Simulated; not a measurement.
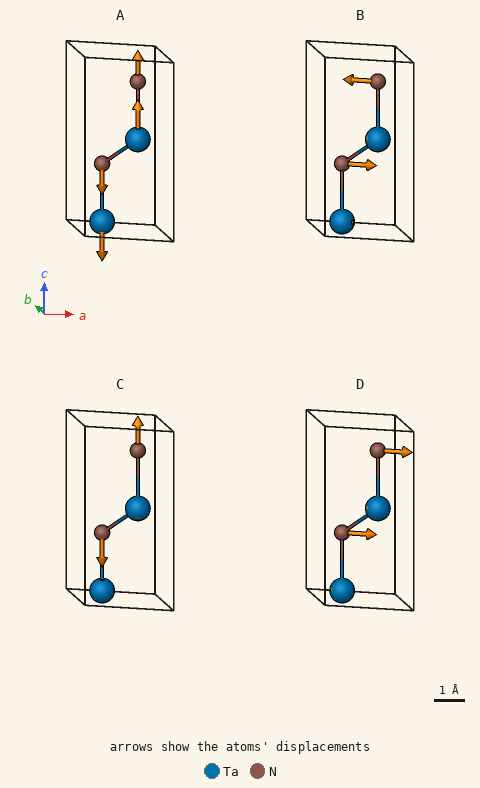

Four optical modes of solid TaN at 0.98 times its rest volume at the zone centre, in no order (one member of each degenerate set). The orange arrows are the displacements of the atoms (eigenvector over the root of the mass), of arbitrary overall length and sign. The picture is a ball-and-stick view of the cell of the calculation, seen slightly off an axis.

Theory: DFT PBE, scalar-relativistic, plane waves, PAW. Settings: plane-wave cutoff 420 eV; k-point mesh 18 × 18 × 8; occupations fermi dirac; smearing width 0.15 eV; no spin polarisation.

The frequencies depend somewhat on the k-mesh and the smearing.

**Order them from the lowest to the highest frequency (imaginary ones first).**

A (180 cm⁻¹), B (367 cm⁻¹), D (484 cm⁻¹), C (584 cm⁻¹). A, B₁: All motion is along c; atoms of one kind move against one another, with no net shift of any sublattice; the kinetic energy is shared as Ta 95 %, N 5 %. B, E₂: All motion is along a; atoms of one kind move against one another, with no net shift of any sublattice; the kinetic energy is shared as N 91 %, Ta 9 %. D, E₁: The N sublattice moves against the Ta sublattice, along a; the kinetic energy is shared as N 93 %, Ta 7 %. C, B₁: All motion is along c; atoms of one kind move against one another, with no net shift of any sublattice; it stretches short N–Ta bonds (1.97 Å); the kinetic energy is shared as N 95 %, Ta 5 %. The crystal is metallic in this run.

Cost: the PBE phonon run behind this took 10 min of wall time on one thread of Intel Xeon Platinum 8375C (Ice Lake), with a peak memory of 2.2 GiB. Command: `dft run input.yaml --threads 1 --pin off --max-ram 3072MiB --backend cpu --events-out ev --progress --plain --runs-dir out`. The host was shared with other jobs. The program was a development build.
